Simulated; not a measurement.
System: ZrS$_{2}$.

```
Zr S
1.0
     7.37042    6.38297    6.75791
    -7.37042    6.38297   -6.75791
    -7.37042   -6.38297    6.75791
Zr S
16 32
Direct
  0.00000 0.75000 0.75000
  0.25000 0.12500 0.87500
  0.00000 0.50000 0.50000
  0.25000 0.87500 0.62500
  0.00000 0.25000 0.25000
  0.50000 0.25000 0.75000
  0.25000 0.62500 0.37500
  0.75000 0.62500 0.87500
  0.00000 0.00000 0.00000
  0.50000 0.00000 0.50000
  0.25000 0.37500 0.12500
  0.75000 0.37500 0.62500
  0.50000 0.75000 0.25000
  0.75000 0.12500 0.37500
  0.50000 0.50000 0.00000
  0.75000 0.87500 0.12500
  0.47618 0.70833 0.01784
  0.72618 0.08333 0.14284
  0.47618 0.45833 0.76784
  0.72618 0.83333 0.89284
  0.47618 0.20833 0.51784
  0.97618 0.20833 0.01784
  0.72618 0.58333 0.64284
  0.22618 0.58333 0.14284
  0.47618 0.95833 0.26784
  0.97618 0.95833 0.76784
  0.72618 0.33333 0.39284
  0.22618 0.33333 0.89284
  0.97618 0.70833 0.51784
  0.22618 0.08333 0.64284
  0.97618 0.45833 0.26784
  0.22618 0.83333 0.39284
  0.27382 0.91667 0.85716
  0.52382 0.29167 0.98216
  0.27382 0.66667 0.60716
  0.52382 0.04167 0.73216
  0.27382 0.41667 0.35716
  0.77382 0.41667 0.85716
  0.52382 0.79167 0.48216
  0.02382 0.79167 0.98216
  0.27382 0.16667 0.10716
  0.77382 0.16667 0.60716
  0.52382 0.54167 0.23216
  0.02382 0.54167 0.73216
  0.77382 0.91667 0.35716
  0.02382 0.29167 0.48216
  0.77382 0.66667 0.10716
  0.02382 0.04167 0.23216
```

Space group P-3m1; a cell that goes back to a database of computed crystals (as listed there, or changed since), not necessarily the ambient phase.

Level of theory: DFT PBE, scalar-relativistic, plane waves, PAW.

Q: What can the converged valence pseudo-density and electron localisation function tell about the bonding?

A: Zr–S (2.57 Å): ρ at the midpoint is about 0.43 e/Å³; the ELF peaks at about 0.85 in the valence shell of S, 0.8 Å from its nucleus, and is about 0.40 at the midpoint.

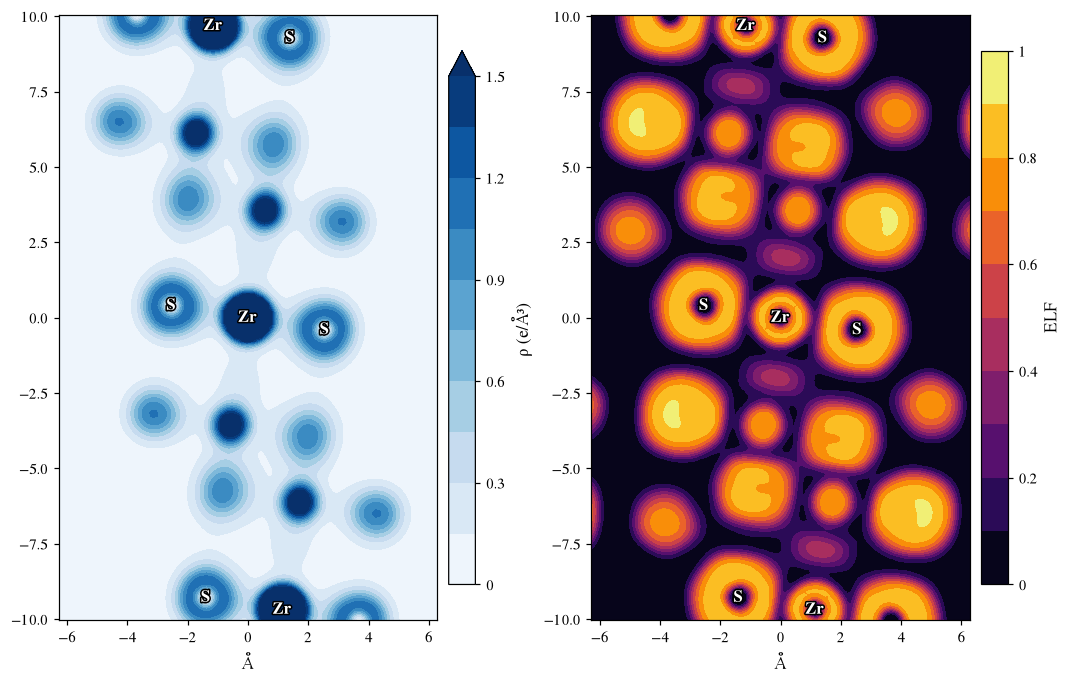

Computed valence pseudo-density and electron localisation function on the (101) plane of the calculation cell, in this order. Atoms just off the plane (Zr, 0.7 Å away and S, 0.7 Å away) can leave unmarked features too.

The density is the valence pseudo-density of a PAW calculation; it isn't the true density close to the nuclei.

Timing: a run of the PBE single point behind this (48 atoms in its input) needed 25 s of wall time on 4 threads of Intel Xeon Platinum 8375C (Ice Lake), with a peak memory of 4.7 GiB. Command: `dft run input.yaml --threads 4 --pin off --max-ram 6144MiB --backend cpu --events-out ev --progress --plain --runs-dir out`. The host was shared, so the time is rough. The program was a development build.
